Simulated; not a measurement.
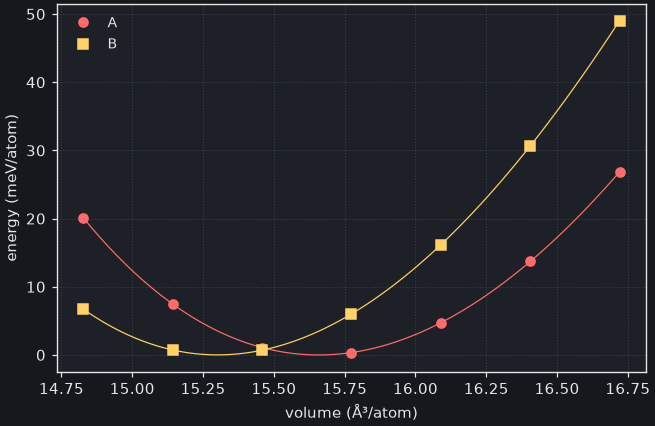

The figure compares two calculations of the energy against volume, each curve from its own zero. The first is for NbAl₃, space group I4/mmm (No. 139).

The cell holds 4 atoms.

Method: plane-wave DFT, no spin polarisation; energies at scaled volumes of the given cell, shape and fractions fixed, counted from the fit's minimum, third-order Birch-Murnaghan fit. Level: PBEsol.

| setting | value |
| --- | --- |
| k mesh | 10×10×10 |
| occupations | Fermi–Dirac |
| smearing width | 0.05 eV |
| potentials | built-in PAW |
| wave cutoff | 420 eV |
| density cutoff | 1680 eV |

In the second, the level changes from PBEsol to LDA.

Which of A and B is the second calculation, and what did the change do?

Answer. B. The equilibrium volume falls from 15.66 to 15.30 Å³/atom (−2.3 %) and the bulk modulus rises from 133 to 139 GPa (+4.5 %).

For both, limits of the calculation: the atomic fractions, and in a volume scan the shape, are frozen while scaling, which makes layered, chain and framework solids too stiff.

V0 and the bulk modulus come from third-order Birch–Murnaghan fits.

Wall-clock times with 4 atoms in the input: PBEsol single point (7 runs), 4.7 to 7.3 s each; LDA single point (7 runs), 4.7 to 7.3 s each; PBEsol equation of state, 43 s; LDA equation of state, 44 s. They ran on one thread of Intel Xeon at 2.3 GHz. Each time covers all that its run computed. The hosts were shared, so the times are rough. The program was a development build.
